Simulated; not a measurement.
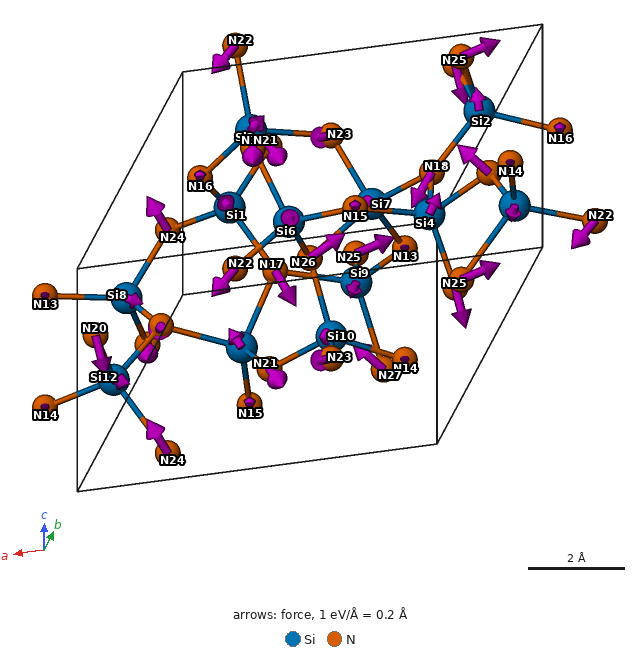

Starting geometry of a crystal of Si$_{3}$N$_{4}$ (set up in P31c) with the computed forces as purple arrows. The picture is a ball-and-stick view of the cell of the calculation (origin shifted), seen from a free direction.

The calculation used an electronic-structure code, DFT, r2SCAN, plane-wave PAW, default files, scalar-relativistic. Set-up: plane-wave cutoff 500 eV; k-point mesh 4 × 4 × 5; occupations fermi dirac; smearing width 0.01 eV; no spin polarisation; atoms relaxed in a fixed cell; force threshold 0.02 eV/Å; at most 60 steps.

Is this structure relaxed? If not, where do the atoms go?

It isn't relaxed: the largest force vector, on N atoms, is 4.64 eV/Å. The final displacements follow the starting forces only in part (cosine between the two patterns 0.71). Over 4 accepted moves (5 points after the start) the energy falls by 216 meV per atom. Largest force component: 4.1 eV/Å at the start, 0.017 eV/Å at the end. 1 step only repeated the SCF at the same geometry. The largest moves, 0.35 Å, are those of N atoms. Largest moves by element: N 0.35 Å, Si 0.02 Å. The cell doesn't change. Near-neighbour distances that change, for instance: N–Si 1.930 → 1.739 Å, N–Si 1.644 → 1.739 Å, N–Si 1.825 → 1.751 Å, N–Si 1.774 → 1.742 Å. Among the angles between lasting bonds that change: N–Si–N 99.5° → 112.6°, N–Si–N 116.0° → 104.6°, N–Si–N 120.3° → 109.3°. The space group stays P31c (No. 159).

The run behind this (28 atoms in its input) took 1.7 min (wall time) on 4 threads of Arm Neoverse V2, with a peak memory of 1.8 GiB. The command was `dft run input.yaml --threads 4 --pin off --max-ram 8192MiB --backend cpu --events-out ev --progress --plain --runs-dir out`. The host was shared, and the program was a development build.
